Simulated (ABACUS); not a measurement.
Electronic-structure run, with input and output: Pd (part 2 of 3)

Continued. System: Pd (Fm-3m, 1 atom in the cell). Method: Kohn-Sham DFT of a periodic cell, r2SCAN, SG15 ONCV 1.2 PBE, no spin polarisation (ABACUS 3.10.1); cutoff 1360.57 eV, 9×9×9 k-mesh, fermi-dirac of 0.05 eV. The structure derives from an entry of the Crystallography Open Database.

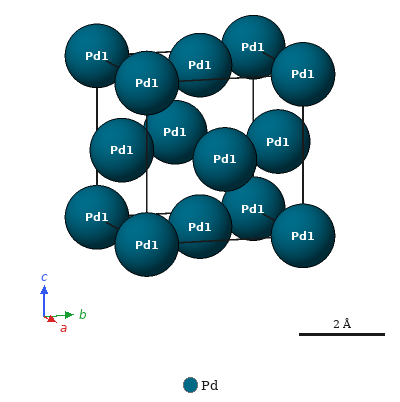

Figure 1. The structure as given in the input (spheres-only view of the cell 4 times as large as that of the calculation, set on its symmetry axes, seen slightly off an axis; atoms are numbered from 1 in the order of the input).

## The program's output, continued
```
 STATE ENERGY(eV) AND OCCUPATIONS    NSPIN == 1
 1/35 kpoint (Cartesian) = 0.0000 0.0000 0.0000 (414 pws)
       1       -66.5862     0.00274348
       2       -31.0843     0.00274348
       3       -31.0843     0.00274348
       4       -31.0843     0.00274348
       5        12.9002     0.00274348
       6        17.2523     0.00274348
       7        17.2523     0.00274348
       8        17.2523     0.00274348
       9        18.8935     0.00274348
      10        18.8935     0.00274348
      11        39.1615        0.00000
      12        45.1664        0.00000
      13        45.1664        0.00000
      14        45.1664        0.00000
      15        55.0705        0.00000
      16        55.0705        0.00000
      17        55.0705        0.00000
      18        64.8106        0.00000
      19        64.8106        0.00000

 2/35 kpoint (Cartesian) = 0.028541 0.028541 0.028541 (417 pws)
       1       -66.5796      0.0219479
       2       -31.1354      0.0219479
       3       -31.0915      0.0219479
       4       -31.0915      0.0219479
       5        13.3781      0.0219479
       6        17.1119      0.0219479
       7        17.3995      0.0219479
       8        17.3995      0.0219479
       9        18.8313      0.0219479
      10        18.8313      0.0219479
      11        39.6122        0.00000
      12        43.4614        0.00000
      13        45.8930        0.00000
      14        45.8930        0.00000
      15        53.9968        0.00000
      16        53.9968        0.00000
      17        54.0174        0.00000
      18        63.4837        0.00000
      19        63.4837        0.00000

 3/35 kpoint (Cartesian) = 0.057083 0.057083 0.057083 (412 pws)
       1       -66.5629      0.0219479
       2       -31.2639      0.0219479
       3       -31.1099      0.0219479
       4       -31.1099      0.0219479
       5        14.5152      0.0219479
       6        17.1755      0.0219479
       7        17.5626      0.0219479
       8        17.5626      0.0219479
       9        18.9434      0.0219479
      10        18.9434      0.0219479
      11        38.8820        0.00000
      12        41.1132        0.00000
      13        47.7200        0.00000
      14        47.7200        0.00000
      15        51.0319        0.00000
      16        51.0319        0.00000
      17        53.9393        0.00000
      18        62.6234        0.00000
      19        62.6234        0.00000

 4/35 kpoint (Cartesian) = 0.085624 0.085624 0.085624 (406 pws)
       1       -66.5439      0.0219479
       2       -31.4080      0.0219479
       3       -31.1308      0.0219479
       4       -31.1308      0.0219479
       5        14.9346      0.0219479
       6        17.3955      0.0219479
       7        17.3955      0.0219479
       8        19.4117      0.0219479
       9        19.5403      0.0219478
      10        19.5403      0.0219478
      11        35.5107        0.00000
      12        39.9805        0.00000
      13        47.1437        0.00000
      14        47.1437        0.00000
      15        50.4580        0.00000
      16        50.4580        0.00000
      17        58.3021        0.00000
      18        63.2570        0.00000
      19        63.2570        0.00000

 5/35 kpoint (Cartesian) = 0.11417 0.11417 0.11417 (409 pws)
       1       -66.5317      0.0219479
       2       -31.5007      0.0219479
       3       -31.1444      0.0219479
       4       -31.1444      0.0219479
       5        14.7607      0.0219479
       6        17.2084      0.0219479
       7        17.2084      0.0219479
       8        20.0883      0.0199772
       9        20.0883      0.0199772
      10        24.8536    9.04891e-43
      11        31.5594        0.00000
      12        39.0316        0.00000
      13        45.0890        0.00000
      14        45.0890        0.00000
      15        51.8755        0.00000
      16        51.8755        0.00000
      17        60.4962        0.00000
      18        64.3652        0.00000
      19        64.3652        0.00000

 6/35 kpoint (Cartesian) = 0.0000 0.0000 0.057083 (418 pws)
       1       -66.5774      0.0164609
       2       -31.1338      0.0164609
       3       -31.1032      0.0164609
       4       -31.1032      0.0164609
       5        13.5395      0.0164609
       6        16.9271      0.0164609
       7        17.5338      0.0164609
       8        17.5338      0.0164609
       9        18.5654      0.0164609
      10        19.0248      0.0164609
      11        39.8745        0.00000
      12        44.2881        0.00000
      13        45.0698        0.00000
      14        45.0698        0.00000
      15        53.3683        0.00000
      16        53.3683        0.00000
      17        55.8792        0.00000
      18        61.1737        0.00000
      19        65.1613        0.00000

[... levels at 29 further k points ...]

 correction force for each atom along direction 1 is 3.40986e-14
 correction force for each atom along direction 2 is 2.79700e-13
 correction force for each atom along direction 3 is 1.81663e-13
------------------------------------------------------------------------------------------
 TOTAL-FORCE (eV/Angstrom)
------------------------------------------------------------------------------------------
                       Pd1         0.0000000000         0.0000000000         0.0000000000
------------------------------------------------------------------------------------------

----------------------------------------------------------------
 TOTAL-STRESS (KBAR)
----------------------------------------------------------------
       -87.5466033299        -0.0000000000         0.0000000000
        -0.0000000000       -87.5466033299        -0.0000000000
         0.0000000000        -0.0000000000       -87.5466033299
----------------------------------------------------------------
 TOTAL-PRESSURE: -87.546603 KBAR

 --------------------------------------------
 !FINAL_ETOT_IS -3446.8968847483220088 eV
 --------------------------------------------
```

## Standard output
```
ABACUS v3.10.1

               Atomic-orbital Based Ab-initio Computation at UStc

 dft_functional readin is: MGGA_X_R2SCAN+MGGA_C_R2SCAN
 dft_functional in pseudopot file is: PBE
 Please make sure this is what you need

%%%%%%%%%%%%%%%%%%%%%%%%%%%%%%%%%%%%%%%%%%%%%%%%%%%%%%%%%%%%%%%%%%%%%%%%%%%%%%%%%%%%%%%%%%%%%%%%%%%%%%%%%
 Warning: the number of valence electrons in pseudopotential > 10 for Pd: [Kr] 4d10
 Pseudopotentials with additional electrons can yield (more) accurate outcomes, but may be less efficient.
 If you're confident that your chosen pseudopotential is appropriate, you can safely ignore this warning.
%%%%%%%%%%%%%%%%%%%%%%%%%%%%%%%%%%%%%%%%%%%%%%%%%%%%%%%%%%%%%%%%%%%%%%%%%%%%%%%%%%%%%%%%%%%%%%%%%%%%%%%%%

 UNIFORM GRID DIM        : 36 * 36 * 36
 UNIFORM GRID DIM(BIG)   : 12 * 12 * 12
func,idMGGA_X_R2SCAN 497
func,idMGGA_C_R2SCAN 498
 ---------------------------------------------------------
 Self-consistent calculations for electrons
 ---------------------------------------------------------
 SPIN    KPOINTS         PROCESSORS  THREADS     NBASE
 1       35              4           4           25
 ---------------------------------------------------------
 Use Systematically Improvable Atomic bases
 ---------------------------------------------------------
 ELEMENT ORBITALS        NBASE       NATOM       XC
 Pd      2s2p2d1f-7au    25          1
 ---------------------------------------------------------
 Initial plane wave basis and FFT box
 ---------------------------------------------------------
 -------------------------------------------
 SELF-CONSISTENT :
 -------------------------------------------
 START CHARGE      : atomic
 ITER       ETOT/eV          EDIFF/eV         DRHO         DKIN
 GE1     -3.44655296e+03   0.00000000e+00   3.5407e-02   5.1374e-01
 GE2     -3.44684309e+03  -2.90139544e-01   1.1856e-02   1.8620e-01
 GE3     -3.44689470e+03  -5.16028010e-02   7.2656e-03   3.2982e-02
 GE4     -3.44689675e+03  -2.05064867e-03   7.2125e-04   1.6821e-03
 GE5     -3.44689687e+03  -1.22109374e-04   3.8299e-04   1.2010e-03
 GE6     -3.44689688e+03  -1.44761170e-05   1.7982e-05   5.1154e-05
 GE7     -3.44689688e+03  -6.84454035e-11   8.9416e-06   2.7119e-05
 GE8     -3.44689688e+03  -6.55335737e-09   1.5032e-07   1.2236e-06
 GE9     -3.44689688e+03   8.53827407e-10   2.3565e-07   6.7529e-07
 GE10    -3.44689688e+03   1.84454562e-10   3.1296e-08   3.3519e-07
----------------------------------------------------------------
 TOTAL-STRESS (KBAR)
----------------------------------------------------------------
       -87.5466033299        -0.0000000000         0.0000000000
        -0.0000000000       -87.5466033299        -0.0000000000
         0.0000000000        -0.0000000000       -87.5466033299
----------------------------------------------------------------
 TOTAL-PRESSURE: -87.546603 KBAR
```

## File mulliken.txt
```
 0
CALCULATE THE MULLIkEN ANALYSIS FOR EACH ATOM
 Total charge:	18
Decomposed Mulliken populations
0                             Zeta of Pd              Spin 1
s                                      0              2.0025
s                                      1              0.6344
SUM OVER M+Zeta                                       2.6369

pz                                     0              1.9987
px                                     0              1.9986
py                                     0              1.9995
SUM OVER M                                            5.9968
pz                                     1              0.0506
px                                     1              0.0294
py                                     1              0.0353
SUM OVER M                                            0.1153
SUM OVER M+Zeta                                       6.1121

dz^2                                   0              1.8872
dxz                                    0              1.6641
dyz                                    0              1.7447
dx^2-y^2                               0              1.8877
dxy                                    0              1.8869
SUM OVER M                                            9.0706
dz^2                                   1              0.0383
dxz                                    1              0.0043
dyz                                    1              0.0306
dx^2-y^2                               1              0.0089
dxy                                    1              0.0264
SUM OVER M                                            0.1085
SUM OVER M+Zeta                                       9.1791

fz^3                                   0              0.0134
fxz^2                                  0              0.0099
fyz^2                                  0              0.0084
fzx^2-zy^2                             0              0.0060
fxyz                                   0              0.0123
fx^3-3*xy^2                            0              0.0097
f3yx^2-y^3                             0              0.0123
SUM OVER M                                            0.0720
SUM OVER M+Zeta                                       0.0720

SUM OVER M+Zeta+L                                    18.0000

Total Charge on atom:                 Pd             18.0000
```

The run was set up as follows.

## Input
```python
"""ABACUS run from a structure file: ASE reads it, the script writes STRU, KPT and INPUT."""
import re
import subprocess
import spglib
from ase import Atoms
from ase.io import read
from ase.units import Bohr

atoms = read("Pd.cif")
cell, frac, numbers = spglib.standardize_cell((atoms.cell[:], atoms.get_scaled_positions(), atoms.numbers), to_primitive=True, symprec=1e-4)
atoms = Atoms(numbers=numbers, cell=cell, scaled_positions=frac, pbc=True)  # the primitive cell
atoms = atoms[(-atoms.numbers).argsort(kind="stable")]  # ABACUS lists atoms element by element
pseudo = {'Pd': 'Pd_ONCV_PBE-1.2.upf'}
orbital = {'Pd': 'Pd_confined-atom_7au_2s2p2d1f.orb'}
magmoms = None
kmesh = [9, 9, 9]
params = {
    'suffix': 'Pd',
    'calculation': 'scf',
    'basis_type': 'lcao',
    'pseudo_dir': './',
    'orbital_dir': './',
    'symmetry': 1,
    'dft_functional': 'MGGA_X_R2SCAN+MGGA_C_R2SCAN',
    'ecutwfc': 100,
    'pseudo_rcut': 10,
    'nspin': 1,
    'nbands': 19,
    'ks_solver': 'genelpa',
    'smearing_method': 'fd',
    'smearing_sigma': 0.00367493,
    'scf_thr': 1e-07,
    'scf_nmax': 100,
    'mixing_type': 'broyden',
    'mixing_beta': 0.7,
    'cal_force': 1,
    'cal_stress': 1,
    'mixing_tau': 1,
    'out_mul': 1,
    'out_chg': 1,
    'out_pot': 2,
    'out_elf': 1,
}

symbols = atoms.get_chemical_symbols()
elements = list(dict.fromkeys(symbols))
lines = ["ATOMIC_SPECIES"] + [f"{e} {atoms.get_masses()[symbols.index(e)]:.4f} {pseudo[e]}" for e in elements]
if orbital:
    lines += ["", "NUMERICAL_ORBITAL"] + [orbital[e] for e in elements]
lines += ["", "LATTICE_CONSTANT", f"{1 / Bohr:.10f}", "", "LATTICE_VECTORS"]
lines += [" ".join(f"{x:.10f}" for x in v) for v in atoms.cell]
lines += ["", "ATOMIC_POSITIONS", "Direct"]
for e in elements:
    lines += ["", e, "0.0", str(symbols.count(e))]
    for i, p in enumerate(atoms.get_scaled_positions(wrap=False)):
        if symbols[i] == e:
            mag = "" if magmoms is None else " mag " + " ".join(str(x) for x in (magmoms[i] if isinstance(magmoms[i], list) else [magmoms[i]]))
            lines.append(" ".join(f"{x:.10f}" for x in p) + " 1 1 1" + mag)
open("STRU", "w").write("\n".join(lines) + "\n")
open("KPT", "w").write("K_POINTS\n0\nGamma\n%d %d %d 0 0 0\n" % tuple(kmesh))
open("INPUT", "w").write("INPUT_PARAMETERS\n" + "".join(f"{k:<20s}{v}\n" for k, v in params.items()))

done = subprocess.run(['mpirun', '-np', '4', 'abacus'])
if done.returncode:
    raise SystemExit(done.returncode)
log = open("OUT.Pd/running_scf.log").read()
print("final energy (eV):", re.findall(r"FINAL_ETOT_IS (\S+)", log))
```
